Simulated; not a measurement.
**Cu: geometry relaxation (part 2 of 3)**

The same run, continued: Cu (slab, 16 atoms in the cell); DFT PBE, scalar-relativistic, plane waves, PAW, no spin polarisation; cutoff 420 eV, 6×6×1 k-mesh, Gaussian smearing of 0.1 eV. The structure derives from an entry of the Crystallography Open Database. The input holds or restrains some coordinates.

Geometry of the input (Å; fractional positions):
```
5.1332  0.0000  0.0000
-2.5666  4.4455  0.0000
0.0000  0.0000  23.2869
Cu 0.3333  0.1667  0.3650
Cu 0.3333  0.6667  0.3650
Cu 0.8333  0.1667  0.3650
Cu 0.8333  0.6667  0.3650
Cu 0.6667  0.3333  0.4550
Cu 0.6667  0.8333  0.4550
Cu 0.1667  0.3333  0.4550
Cu 0.1667  0.8333  0.4550
Cu -0.0000  0.5000  0.5450
Cu 0.0000  0.0000  0.5450
Cu 0.5000  0.5000  0.5450
Cu 0.5000  0.0000  0.5450
Cu 0.3333  0.6667  0.6350
Cu 0.3333  0.1667  0.6350
Cu 0.8333  0.6667  0.6350
Cu 0.8333  0.1667  0.6350
```

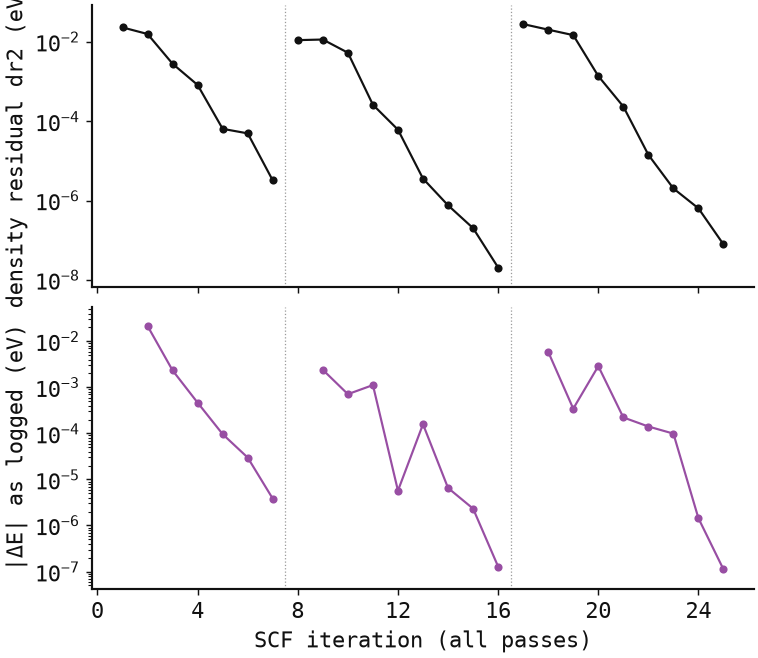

Convergence of the self-consistent field: density residual dr2 and size of the energy change against the SCF iteration. The dotted lines part the SCF passes of the relaxation: geometry steps, rejected trials and re-solves on a re-selected basis. The passes take 7, 9 and 9 iterations.

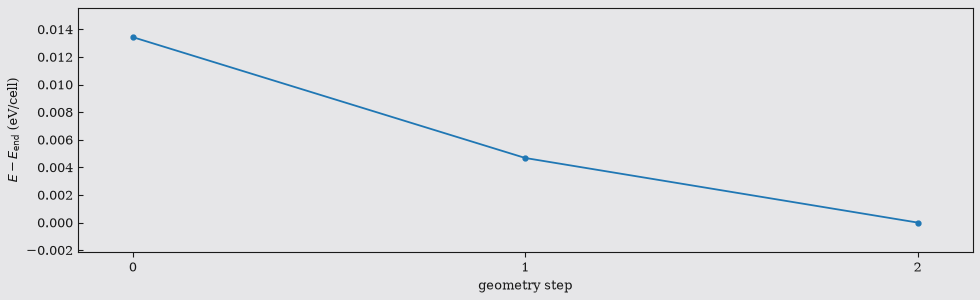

Progress of the restrained relaxation, step by step (the first geometry is step 0 here and step 1 in the log).

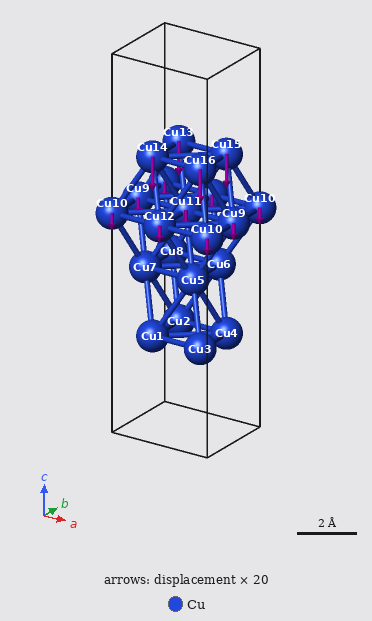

The starting structure with the displacements as pink arrows, magnified 20 times (ball-and-stick view of the cell of the calculation, with the vacuum cut short, seen slightly off an axis). The largest moves, 0.060 Å, are those of Cu13, Cu14, Cu15 and Cu16. The cell doesn't change. Distances before and after: Cu10–Cu14 2.567 → 2.543 Å. After 2 geometry steps the energy has fallen by 13.4 meV per cell of the calculation. The largest force component left free by the constraints goes from 0.1 to 0.0029 eV/Å. (Atoms are counted from 1 in the order of the input.)

```
WARN: The input density's exchange-correlation potential varies sharply where the density is thin. Do not read a vacuum level from v_tot or v_xc, or from such a field of the output density. On a cell that repeats whose density bears no net charge and no dipole along the vacuum's axis use v_es (v_loc + v_h of the components); under efield.dipole_correction with no amplitude use v_es + v_field, which holds any external_charges[].barrier, or the levels of the report's work_function block, which leave it out; under a non-zero efield.amplitude the vacuum is tilted and has no level; on a cell that repeats and bears such a dipole with no correction it is tilted too, and efield.dipole_correction with no amplitude gives each side of its ramp a level where efield: is served; in a cell that repeats whose density bears a net charge (total_charge, or a fill off its count) it is curved and has none; of a slab under crystal.periodic whose density bears no net charge use v_es, which has a level on each side, short of where the two are joined; of another it falls or rises all the way out and has none; of a slab beside external_charges read slab_vacuum_level instead, which it has where they leave it neutral. The grid or the basis barely resolves most such structure, and the values can differ between equally converged runs; as a rule a tighter scf.convergence.dr2_threshold does not remove it. Where the density itself ripples (under the LDA too) a higher basis.ecutwfc lessens it. The files hold the spikes' plane waves up to the density's cutoff. Files: v_tot and the like, and their columns of v_z.tsv (output.write_potential); v_xc and the like, and their columns of v_comp_z.tsv (output.write_potential_components); where files of the output density stand in their place, no point of their own thin density is over the threshold below, and this is of outcome.potential() and, of a run that writes arrays (npy), the arrays of these names. Measured: with its Gaussian average of σ = 0.25 Å subtracted twice, the exchange-correlation potential is over 0.1 eV at 3368 of the grid points where the equally averaged density (valence and model cores) is under 1e-3 e/Å³, and 0.360 eV at the most among them, at an averaged density of 4.4e-6 e/Å³. See output.write_potential in the manual, Limitations
SCF converged after 9 iterations
Free energy (F): -105999.043016 eV
Harris-Foulkes:  -105999.043015 eV  (|F-HF|=3.93e-7)
Internal energy: -105999.009575 eV  (E = F + TS)
E sigma→0 (E₀):  -105999.026295 eV
Entropy (-TS):   -0.033441 eV (-2.090 meV/atom)
Fermi energy:    2.887432 eV
Dipole field:    D = 0.000523 V/Å  (p = 0.001536 e·Å, saw-weighted, corrected)
Work function:   Φ+ = 4.8000 eV   Φ− = 4.8122 eV
Levels:          The Fermi level and band energies are counted from a zero that moves with the ramp; work functions are not
--- Per-component energies (eV) ---
  E_band       = -9893.994755
  E_kinetic    = 4793.068119
  E_local      = -670418.672211  (includes V_loc(G=0)·N_el)
  E_nonlocal   = 6257.229616
  E_hartree    = 329287.598723
  E_xc         = -1422.822079
  E_vxc        = -1835.137131  (∫ρ·V_xc dr)
  E_paw        = -26625.461461  (= ΣΔE_a)
  E_vpaw       = -7265.632951  (= ΣTr[D̂ρ^β])
  E_aug_tail   = 0.004323  (compensation charges beyond the density's cutoff)
  E_efield     = 0.000000  (sawtooth field / dipole correction)
  E_vefield    = 0.003601  (∫n·V_field dr)
  E_ewald      = 252130.045395
  E_smearing   = -0.033441  (= −TS)
  E_closure    = 0.000000  (closes the sum)
  Σ components = -105999.043016   (vs F -105999.043016, Δ=0.00e0)
--- Forces (eV/Å), atoms counted from 1 ---
  atom   1  Cu    -0.00000000    -0.00000000     0.10047267
  atom   2  Cu    -0.00000000    -0.00000000     0.10047267
  atom   3  Cu    -0.00000000    -0.00000000     0.10047267
  atom   4  Cu    -0.00000000    -0.00000000     0.10047267
  atom   5  Cu    -0.00000000     0.00000000    -0.10371733
  atom   6  Cu    -0.00000000     0.00000000    -0.10371733
  atom   7  Cu    -0.00000000    -0.00000000    -0.10371733
  atom   8  Cu    -0.00000000     0.00000000    -0.10371733
  atom   9  Cu     0.00000000    -0.00000000     0.00034062
  atom  10  Cu     0.00000000     0.00000000     0.00034062
  atom  11  Cu     0.00000000     0.00000000     0.00034062
  atom  12  Cu     0.00000000     0.00000000     0.00034062
  atom  13  Cu    -0.00000000    -0.00000000     0.00287159
  atom  14  Cu    -0.00000000     0.00000000     0.00287159
  atom  15  Cu    -0.00000000     0.00000000     0.00287159
  atom  16  Cu    -0.00000000     0.00000000     0.00287159
  max |Σ_I F_I| component: 1.30e-4 eV/Å
--- Band table (eV; the first three rows and the last of 7) ---
  k-point 0: bands = ["-109.5765", "-109.5670", "-109.5670", "-109.5670", "-109.5619", "-109.5542", "-109.5542", "-109.5542", "-109.3480", "-109.3395", "-109.3395", "-109.3395", "-109.3333", "-109.3247", "-109.3247", "-109.3247", "-66.9912", "-66.9824", "-66.9824", "-66.9824", "-66.9787", "-66.9787", "-66.9787", "-66.9481", "-66.9481", "-66.9481", "-66.9339", "-66.9339", "-66.9339", "-66.9326", "-66.9199", "-66.9199", "-66.9199", "-66.9025", "-66.9025", "-66.9025", "-66.8984", "-66.8984", "-66.8844", "-66.8844",
      "-66.7882", "-66.7882", "-66.7882", "-66.7758", "-66.7758", "-66.7758", "-66.7313", "-66.7313", "-66.7313", "-66.7187", "-66.7187", "-66.7187", "-66.7118", "-66.7118", "-66.6991", "-66.6991", "-66.6648", "-66.6572", "-66.6572", "-66.6572", "-66.6463", "-66.6384", "-66.6384", "-66.6384", "-5.9513", "-4.6542", "-2.9896", "-2.1270", "-1.8520", "-1.8520", "-1.8520", "-1.7134", "-1.7134", "-1.7134", "-1.3120", "-1.3120", "-1.3120", "-1.2508", "-1.2508", "-1.2508",
      "-1.1991", "-1.1991", "-1.1991", "-0.8184", "-0.8184", "-0.8184", "-0.2407", "-0.2407", "-0.2407", "-0.0491", "-0.0458", "-0.0458", "-0.0458", "-0.0240", "0.0338", "0.0338", "0.0789", "0.0789", "0.1081", "0.1081", "0.1081", "0.2554", "0.2689", "0.2689", "0.2825", "0.2825", "0.2825", "0.3202", "0.3202", "0.5908", "0.5908", "0.5908", "0.6062", "0.6062", "0.6062", "0.8406", "0.8406", "0.9702", "0.9702", "1.0916",
      "1.0916", "1.0916", "1.1604", "1.1604", "1.1604", "1.2495", "1.2495", "1.3535", "1.3535", "1.3535", "1.3618", "1.3618", "1.3618", "1.4023", "1.4023", "1.4099", "1.4099", "1.4099", "1.4813", "1.4813", "1.4813", "1.6046", "1.6046", "1.6046", "1.6182", "1.6182", "1.6182", "1.7643", "2.7246", "2.7246", "2.7246", "2.7658", "3.7119", "3.7119", "3.7119", "4.2693", "4.2693", "4.2693", "4.4863", "4.4863",
      "4.4863", "7.1827", "7.2004", "7.2004", "7.2004", "7.3790", "8.0225", "8.0225", "8.0225", "8.3751", "8.7338", "9.0031", "9.0031", "9.0031", "10.2423", "10.2423", "10.2423", "10.4400", "10.6382", "11.8465", "11.8465", "11.8465", "12.4966"]
  k-point 1: bands = ["-109.5759", "-109.5676", "-109.5670", "-109.5670", "-109.5614", "-109.5547", "-109.5542", "-109.5542", "-109.3475", "-109.3400", "-109.3395", "-109.3395", "-109.3327", "-109.3253", "-109.3247", "-109.3247", "-66.9899", "-66.9798", "-66.9798", "-66.9788", "-66.9768", "-66.9768", "-66.9757", "-66.9471", "-66.9471", "-66.9470", "-66.9347", "-66.9347", "-66.9333", "-66.9324", "-66.9216", "-66.9216", "-66.9185", "-66.9053", "-66.9053", "-66.9031", "-66.9012", "-66.8999", "-66.8895", "-66.8856",
      "-66.7854", "-66.7854", "-66.7831", "-66.7730", "-66.7730", "-66.7707", "-66.7342", "-66.7342", "-66.7300", "-66.7215", "-66.7215", "-66.7174", "-66.7169", "-66.7131", "-66.7042", "-66.7004", "-66.6643", "-66.6577", "-66.6572", "-66.6572", "-66.6457", "-66.6389", "-66.6384", "-66.6384", "-5.7313", "-4.4434", "-2.7958", "-2.0832", "-1.9743", "-1.8021", "-1.8021", "-1.7775", "-1.6464", "-1.6464", "-1.3911", "-1.2605", "-1.2605", "-1.2263", "-1.2051", "-1.2051",
      "-1.0678", "-1.0678", "-1.0638", "-0.7685", "-0.7685", "-0.7622", "-0.2877", "-0.2877", "-0.2359", "-0.1511", "-0.1191", "-0.0333", "-0.0095", "-0.0095", "-0.0039", "0.0739", "0.0739", "0.1096", "0.1251", "0.1333", "0.1337", "0.1659", "0.1779", "0.2094", "0.2094", "0.2166", "0.3296", "0.3352", "0.3908", "0.3908", "0.3908", "0.5136", "0.6021", "0.6697", "0.6697", "0.7947", "0.8031", "0.9446", "0.9791", "0.9898",
      "0.9898", "1.0340", "1.0430", "1.0488", "1.0488", "1.0773", "1.1438", "1.1438", "1.2409", "1.2475", "1.2800", "1.2870", "1.2870", "1.3120", "1.3327", "1.3470", "1.3470", "1.3818", "1.3818", "1.4060", "1.4311", "1.4623", "1.4623", "1.5146", "1.5299", "1.5299", "1.5399", "1.7259", "2.1886", "2.3306", "2.7796", "2.7796", "3.3045", "3.4564", "3.4564", "3.7172", "4.5020", "4.5020", "5.3711", "5.3711",
      "5.7228", "7.3611", "7.3876", "7.3876", "7.5919", "7.6679", "8.3339", "8.3339", "8.4592", "8.5854", "8.9118", "9.0566", "9.0566", "9.2814", "10.5074", "10.6376", "10.7041", "10.7041", "10.8385", "11.5912", "11.5912", "12.0031", "12.4899"]
```

A run of the PBE relaxation behind this (16 atoms in its input) needed 2.2 min (wall time) on 4 threads of Arm Neoverse N1, with a peak memory of 2.2 GiB. The command was `dft run input.yaml --threads 4 --pin off --max-ram 10240MiB --backend cpu --events-out ev --progress --plain --runs-dir out`. The host was shared, and the program was a development build.
